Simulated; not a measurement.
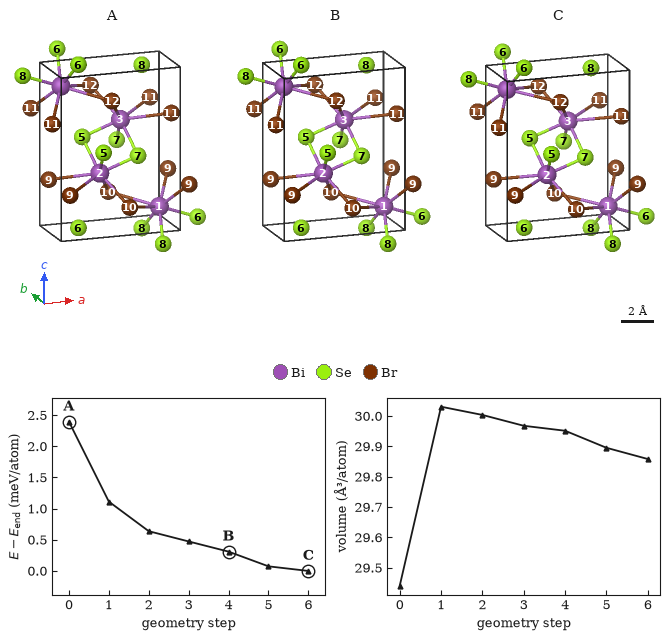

Frames of a relaxation of a crystal of BiSeBr (built on the database structure type), marked on the history of the run. The picture is a ball-and-stick view of the cell of the calculation, seen slightly off an axis.

Method: DFT, r2SCAN+rVV10, plane waves, PAW.

Input
```yaml
crystal:
  lattice:
    - [8.0483845507, 0.0, 0.0]
    - [0.0, 4.0721568181, 0.0]
    - [0.0, 0.0, 10.7793319851]
  atoms:
    - { symbol: Bi, position: [0.8682903884, 0.25, 0.1310034784] }
    - { symbol: Bi, position: [0.3682903884, 0.25, 0.3689965216] }
    - { symbol: Bi, position: [0.6317096116, 0.75, 0.6310034784] }
    - { symbol: Bi, position: [0.1317096116, 0.75, 0.8689965216] }
    - { symbol: Se, position: [0.3104822279, 0.75, 0.5458513638] }
    - { symbol: Se, position: [0.1895177721, 0.25, 0.0458513638] }
    - { symbol: Se, position: [0.6895177721, 0.25, 0.4541486362] }
    - { symbol: Se, position: [0.8104822279, 0.75, 0.9541486362] }
    - { symbol: Br, position: [0.0301606331, 0.75, 0.3037361791] }
    - { symbol: Br, position: [0.5301606331, 0.75, 0.1962638209] }
    - { symbol: Br, position: [0.9698393669, 0.25, 0.6962638209] }
    - { symbol: Br, position: [0.4698393669, 0.25, 0.8037361791] }
kpoints:
  mp_grid: { grid: [4, 6, 2] }
hamiltonian:
  xc: r2scan
  dispersion: rvv10
scf:
  occupations: { method: fermi_dirac, width: 0.03 }
relax:
  f_tol: 0.01
  cell: {}
  max_steps: 120
```

Launched with:
```bash
dft run input.yaml --threads 4 --pin off --max-ram 4608MiB --backend cpu --events-out ev --progress --plain --runs-dir out
```

Question: Describe the path.

Answer: The run was cut off at its time limit before it had confirmed the relaxation, so the last structure need not be the relaxed one. The largest moves relative to the cell, 0.11 Å, are those of Br9, Br10, Br11 and Br12. Br10 goes along [−1 0 −1]. By element the largest moves are Br 0.11 Å, Se 0.06 Å, Bi 0.02 Å. The drawn cell changes as follows: a 8.048 → 8.259 Å (+2.6 %), b 4.072 → 4.112 Å (+1.0 %), c 10.779 → 10.550 Å (−2.1 %); the volume changes by +1.4 %. Some distances before and after: Bi1–Br10 3.471 → 3.582 Å, Bi1–Se6 2.743 → 2.733 Å, Bi1–Se8 2.828 → 2.838 Å, Bi1–Br9 3.051 → 3.060 Å. The space group stays Pnma (No. 62). Over 6 geometry steps the energy falls by 2.4 meV per atom. Largest force component: 0.06 eV/Å at the start, 0.0098 eV/Å at the end. The pressure goes from 0.66 to −0.02 GPa. Cost: 7.7 min on 4 threads of Intel(R) Xeon(R) Processor @ 2.50GHz (Skylake/Cascade Lake), with other jobs on the host, peak memory 2.5 GiB. From step 0 to 4: Br atoms move most (0.07 Å), volume +1.7 %, energy −2.1 meV per atom. From step 4 to 6: Br atoms move most (0.05 Å), volume −0.3 %, energy −0.3 meV per atom.

| step | E − E(0), meV/atom | largest force component, eV/Å | pressure, GPa | volume, Å³/atom |
| --- | --- | --- | --- | --- |
| 0 | 0.00 | 0.0596 | 0.66 | 29.440 |
| 1 | -1.28 | 0.0511 | -0.16 | 30.031 |
| 2 | -1.76 | 0.0347 | -0.06 | 30.004 |
| 3 | -1.92 | 0.0203 | 0.02 | 29.968 |
| 4 | -2.09 | 0.0111 | 0.03 | 29.952 |
| 5 | -2.32 | 0.0173 | 0.02 | 29.895 |
| 6 | -2.40 | 0.0098 | -0.02 | 29.858 |
